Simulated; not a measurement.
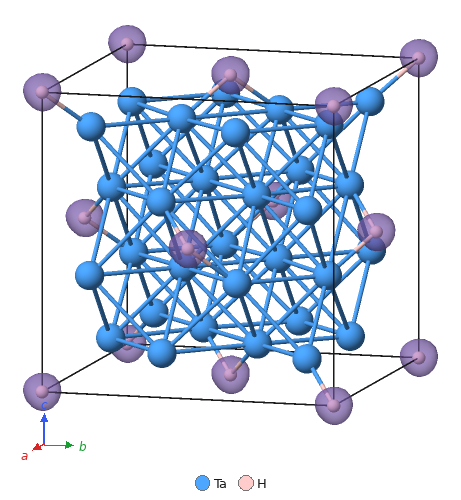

Ta8H. Isosurface of the ELF at 0.8 (purple), seen slightly off an axis. Core shells and regions of very low density are left out. Sticks mark near contacts.

Space group F-43m; computed without spin polarisation.

The calculation used an electronic-structure code, DFT PBE, scalar-relativistic, plane waves, PAW.

Core electrons are frozen (PAW), and the valence fields are smoothed inside the atomic spheres.

Q: Where are the electrons localised?

A: At this value the surface marks out four regions around hydrogen nuclei, counted in one cell of 36 atoms. Any copies at cell faces, edges or corners count once.

Values along the shortest contacts:
Ta–H (1.92 Å): the ELF climbs to about 1 towards the hydrogen. Ta–Ta (2.89 Å): the ELF is about 0.30 at the midpoint.

Q: Does the calculation give a band gap?

A: It has no gap at the Fermi level at this level of theory.

Run time: the PBE cell relaxation behind this (9 atoms in its input) took 49 s of wall time on 2 threads of Arm Neoverse V2, with a peak memory of 0.48 GiB. The host was shared with other jobs. The program was a development build.
